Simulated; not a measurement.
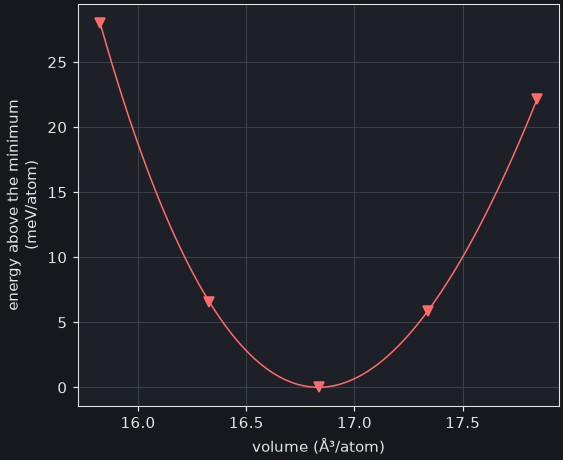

Plotted: energy above the minimum against volume.

Computed with an electronic-structure code: third-order Birch-Murnaghan fit to density functional energies at scaled volumes of the given relaxed cell, shape and atoms relaxed at each volume (as far as symmetry leaves them free); energies count from the fitted minimum; plane waves with PAW datasets, Γ-centred k mesh. Level: PBEsol, no spin polarisation.

> For which of these solids was it computed?
A. P, Pm-3m (No. 221)
B. SnO, P4/nmm (No. 129)
C. NiSb, P6_3/mmc (No. 194)
D. Ca₂CuO₃, Immm (No. 71)

C, NiSb: energy above the minimum from 0.0 meV/atom to 28.0 meV/atom, V0 16.83 Å³/atom, B0 131 GPa. The others give: Ca₂CuO₃, energy above the minimum from 0.0 meV/atom to 17.9 meV/atom, V0 12.21 Å³/atom, B0 117 GPa; P, energy above the minimum from 0.1 meV/atom to 21.0 meV/atom, V0 14.2 Å³/atom, B0 119 GPa; SnO, energy above the minimum from 0.0 meV/atom to 7.6 meV/atom, V0 17.21 Å³/atom, B0 32.3 GPa.

For Ca₂CuO₃, limits of the calculation: no spin polarisation, a magnetic state may lie lower.

For NiSb, limits of the calculation: no spin polarisation, a magnetic state may lie lower.

For P, limits of the calculation: lies under the reference phase in this functional.

For SnO, limits of the calculation: a crossing between the sampled k points may be missed; pressure derivative unusual.

Wall-clock times, where recorded: PBEsol fixed-volume relaxation (16 runs), 4.8 s to 2.4 min each; PBEsol cell relaxation (4 runs), 22 s to 2.7 min each. They ran on 1 to 2 threads of various Arm Neoverse and Intel Xeon processors. Each time covers all that its run computed. The hosts were shared with other jobs. The program was a development build.
